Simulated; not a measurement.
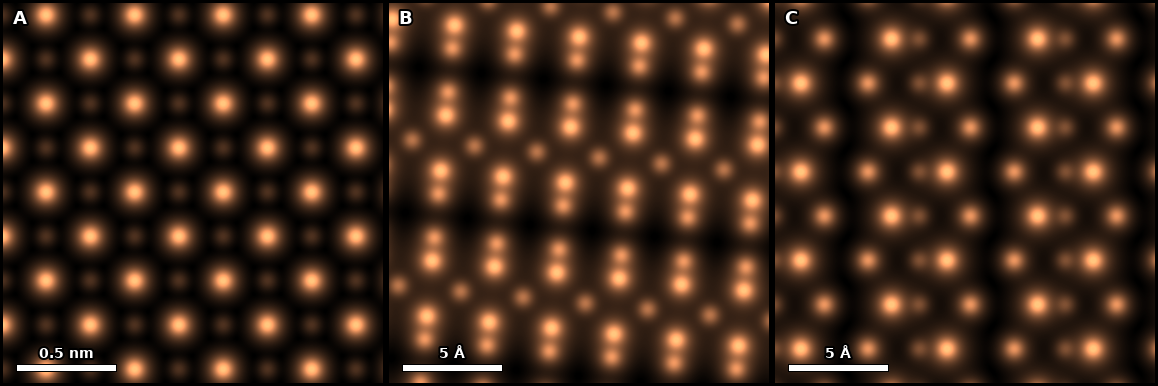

Three views of BaBrF (P4/nmm, No. 129) along different zone axes. Simulated as the projected potential of neutral atoms (B = 0.3 Å²) blurred by a 0.52 Å probe, the thin-sample limit of integrated differential phase contrast. The display is stretched by a gamma of 0.65; percentages refer to the linear signal. Structure used: the end point of a relaxation (final pressure about -1 GPa) with DFT, PAW plane waves, pbesol, spin-orbit.

```
CELL_PARAMETERS angstrom
4.50130 0.00000 0.00000
0.00000 4.50130 0.00000
0.00000 0.00000 7.42994
ATOMIC_POSITIONS crystal
Ba 0.50000 0.00000 0.19011
Ba 0.00000 0.50000 0.80989
Br 0.50000 0.00000 0.64955
Br 0.00000 0.50000 0.35045
F 0.00000 0.00000 0.00000
F 0.50000 0.50000 0.00000
```

### Match the panels to the zone axes [001], [100] and [110].

A is [001]: projected cell 3.18 × 3.18 Å, 90°, plane group p4mm. B is [110]: projected cell 3.18 × 7.43 Å, 90°, plane group p2mm. C is [100]: projected cell 4.50 × 7.43 Å, 90°, plane group p2mg.

The run behind this (6 atoms in its input) took 66 s (wall time) on 2 threads (processor not recorded). The command was `dft run input.yaml --threads 2 --pin off --max-ram 2560MiB --backend cpu --events-out ev --progress --plain --runs-dir out`. The program was a development build.
